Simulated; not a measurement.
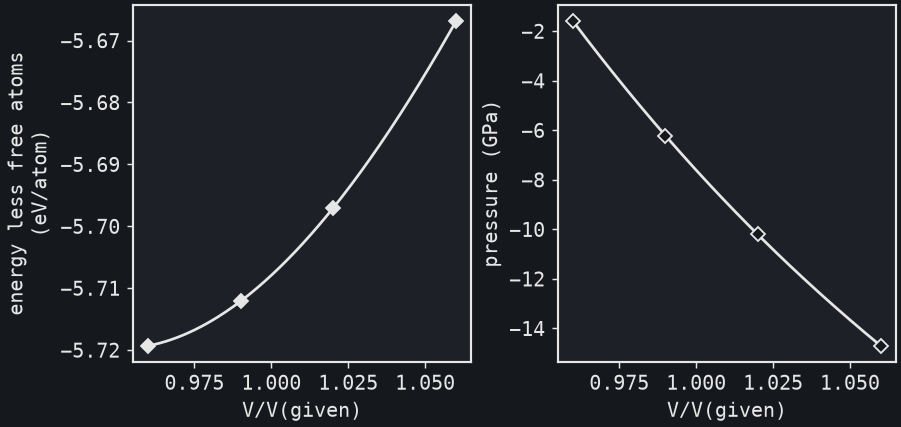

**Figure.** Energy less free atoms and pressure against V/V(given) for MgB₂, space group P6/mmm (No. 191).

V(given) is 9.68 Å³/atom.

The energy less free atoms rises from −5.7193 eV/atom at V/V(given) 0.96 to −5.6669 eV/atom at 1.06. The pressure falls from −1.6 GPa at V/V(given) 0.96 to −14.7 GPa at 1.06.

How it was computed, with an electronic-structure code: periodic Kohn-Sham DFT of a crystal at fixed atoms, scaled to the stated factor times the given cell; pressure positive in compression, energy less spherical unpolarised free atoms. Level: LDA.

- method: all-electron LAPW
- relativity: scalar
- k mesh: 15×15×12
- occupations: Fermi–Dirac
- smearing width: 0.05 eV
- basis error target: 0.5 (meV/atom)
- nucleus: Gaussian

Cell as given: a = 3.085 Å, b = 3.085 Å, c = 3.523 Å, α = 90.00°, β = 90.00°, γ = 120.00°; 3 atoms.

Caveats: the volumes run don't bracket the minimum of the energy, so any equilibrium value is extrapolated; the atomic fractions, and in a volume scan the shape, are frozen while scaling, which makes layered, chain and framework solids too stiff.

Time and hardware: 4 timed runs behind this (inputs of 3 atoms) took 26 to 27 s of wall time each, on one thread of Arm Neoverse V2. Launch command: `dft run input.yaml --threads 1 --pin off --max-ram 4096MiB --backend cpu --events-out ev --progress --plain --runs-dir out`. The hosts were shared with other jobs. The program was a development build.
